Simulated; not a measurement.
**HfTe3: density, localisation and related maps**

Input

```
crystal:
  lattice:
    - [5.9535476145, 0.0, -0.0081074586]
    - [0.0, 3.9144663597, 0.0]
    - [-0.6791686342, 0.0, 10.5722868069]
  atoms:
    - { symbol: Hf, position: [0.2689929418, 0.75, 0.1610137635] }
    - { symbol: Hf, position: [0.7310070582, 0.25, 0.8389862365] }
    - { symbol: Te, position: [0.469661629, 0.75, 0.6813139896] }
    - { symbol: Te, position: [0.530338371, 0.25, 0.3186860104] }
    - { symbol: Te, position: [0.7560445568, 0.75, 0.0494769913] }
    - { symbol: Te, position: [0.2439554432, 0.25, 0.9505230087] }
    - { symbol: Te, position: [0.9548459917, 0.75, 0.6805887997] }
    - { symbol: Te, position: [0.0451540083, 0.25, 0.3194112003] }
basis:
  ecutwfc: 420
kpoints:
  mp_grid: { grid: [6, 10, 4] }
  band_path:
    path:
      - [0.0, 0.0, 0.0]
      - [0.0, 0.5, 0.0]
      - [0.0, 0.5, 0.5]
      - [0.0, 0.0, 0.5]
      - [0.0, 0.0, 0.0]
      - [-0.5, 0.0, 0.5]
      - [-0.5, 0.5, 0.5]
      - [0.0, 0.5, 0.0]
      - [-0.5, 0.5, 0.0]
      - [-0.5, 0.0, 0.0]
      - [0.0, 0.0, 0.0]
    npoints: 14
hamiltonian:
  xc: pbesol
scf:
  occupations: { method: gaussian, width: 0.1 }
  n_extra_bands: 20
output:
  forces: true
  stress: true
  eigenvalues: true
  populations: true
  dos: { projected: true, de: 0.02, nscf_kmesh: { grid: [8, 12, 5] } }
  bader: true
  write_density: true
  write_potential: true
  elf: true
  volumetric_format: npy
```

Run with:

```sh
dft run input.yaml --threads 1 --pin off --max-ram 2560MiB --backend cpu --events-out ev --progress --plain --runs-dir out
```

Below, planes, directions and counts refer to the conventional cell (a = 5.95 Å, b = 3.91 Å, c = 10.59 Å, α = 90.00°, β = 93.75°, γ = 90.00°).

Space group P2₁/m; a structure taken from a database or generated by program, which may or may not match a known phase; computed pressure about −3 GPa in this cell.

These are results of DFT PBEsol, scalar-relativistic, plane waves, PAW, not measurements.

The density is the valence pseudo-density of a PAW calculation; it isn't the true density close to the nuclei.

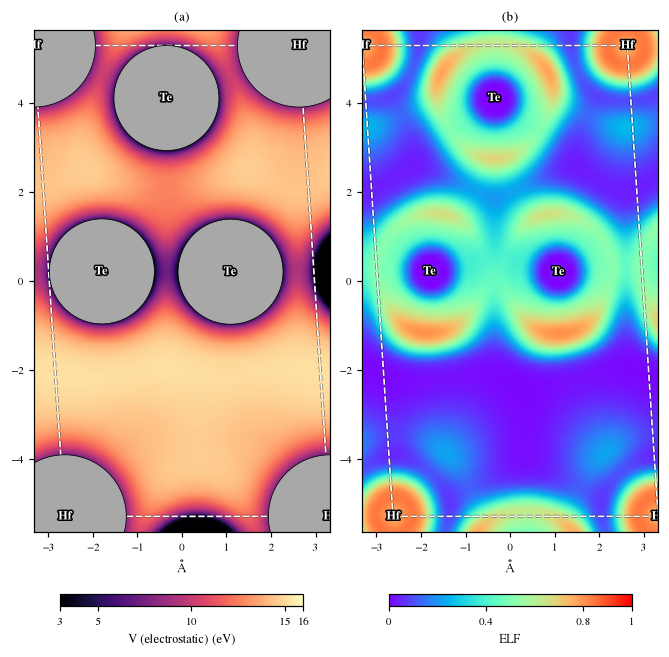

Figure 1. (a) electrostatic potential energy of an electron; (b) ELF on the (010) plane of the conventional cell. Grey discs cover the atomic cores in the potential map.

Question: What does the map show?

Answer: The plane passes through Hf and Te nuclei.
Te–Te (2.89 Å): the ELF is about 0.45 at the midpoint.
Hf–Te (3.20 Å): the ELF peaks at about 0.75 in the valence shell of Te, 1.4 Å from its nucleus, and is about 0.55 at the midpoint.
The features right at Hf lie inside the PAW spheres, where the map follows smoothed inner orbitals and isn't to be read closely.
Outside the cores the potential energy rises away from the atoms and is highest about 2.5 Å from the nearest atoms; its zero is arbitrary.

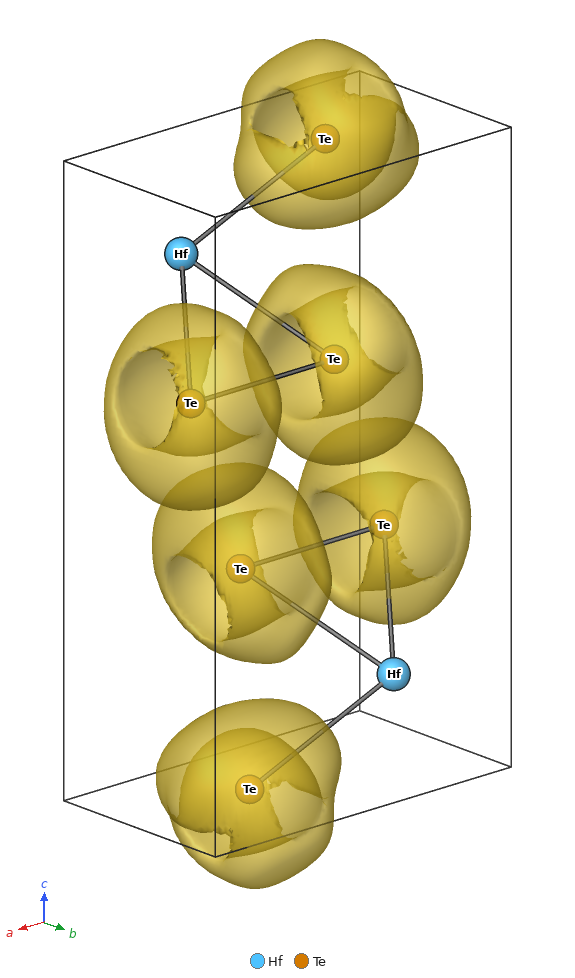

Figure 2. Isosurface of the electron localisation function at 0.55 (yellow), seen at an oblique angle. Only the valence region is drawn (cores and ρ < 0.01 e/Å³ removed). Sticks mark near contacts.

Question: What do the ELF domains correspond to?

Answer: The ELF exceeds this value in six regions wrapped around Te (the valence shell of each), counted in one cell of 8 atoms. Any copies at cell faces, edges or corners count once. Along the contacts the grid gives the following. Hf–Te (2.95 Å): the ELF peaks at about 0.70 in the valence shell of Te, 1.3 Å from its nucleus, and is about 0.55 at the midpoint.

Question: Does the calculation give a band gap?

Answer: It is metallic or semimetallic at this level of theory: no gap opens.

Question: Which way does charge flow, and how much by Bader's partition?

Answer: Electrons move from Hf towards Te. Bader charges: Hf +1.59 and Te −0.74 to −0.42 e.

Cost: a run of the PBEsol single point behind this (8 atoms in its input) needed 7.8 min on one thread of Arm Neoverse V1, with a peak memory of 2.1 GiB. The host was shared with other jobs. The program was a development build.
